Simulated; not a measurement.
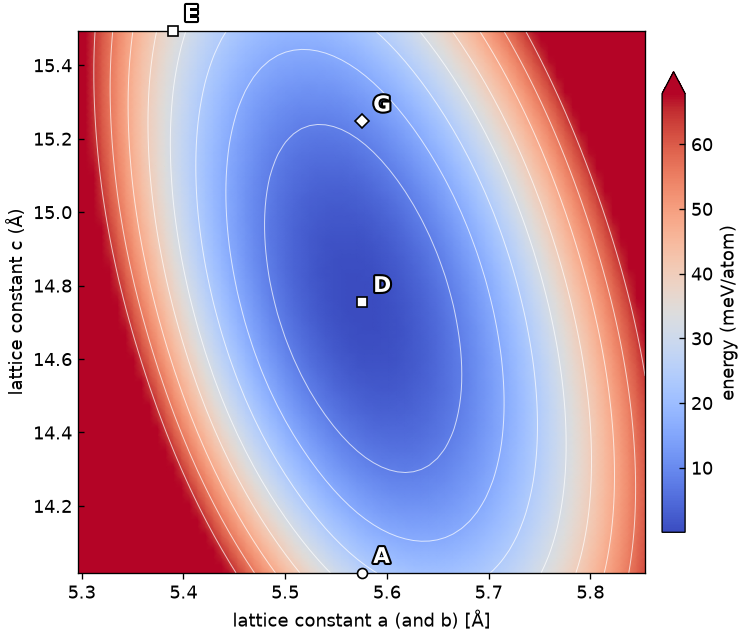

In2O3 (R-3c, No. 167; 10 atoms in the cell). 
- The energy is mapped over the lattice constants a and c of the conventional cell.
- The first coordinate is: lattice constant a (and b); the second: lattice constant c.
- Nothing is relaxed (fractional coordinates fixed).
- The scan uses a 7 × 7 grid.
- Points are written as (first, second).
- All energies are given in meV/atom relative to the lowest grid point.
- The band gap closes in part of the range.
- All numbers below come from an electronic-structure code, DFT PBE, scalar-relativistic, plane waves, PAW. Settings: cutoff 520 eV, k-mesh 6×6×6, gaussian smearing 0.05 eV, no spin polarisation.

Drawn: a smooth colour map with a few white contour lines, one colour for all values above the top of the scale, lettered points. Between grid points the surface is interpolated.

### Rank the lettered points by energy, lowest first.

D (0 meV/atom), G (10 meV/atom), A (26 meV/atom), E (35 meV/atom).

Run time: the run behind this (10 atoms in its input) took 7.1 min of wall time on 2 threads of Intel Xeon Platinum 8375C (Ice Lake). The host was shared with other jobs. The program was a development build.
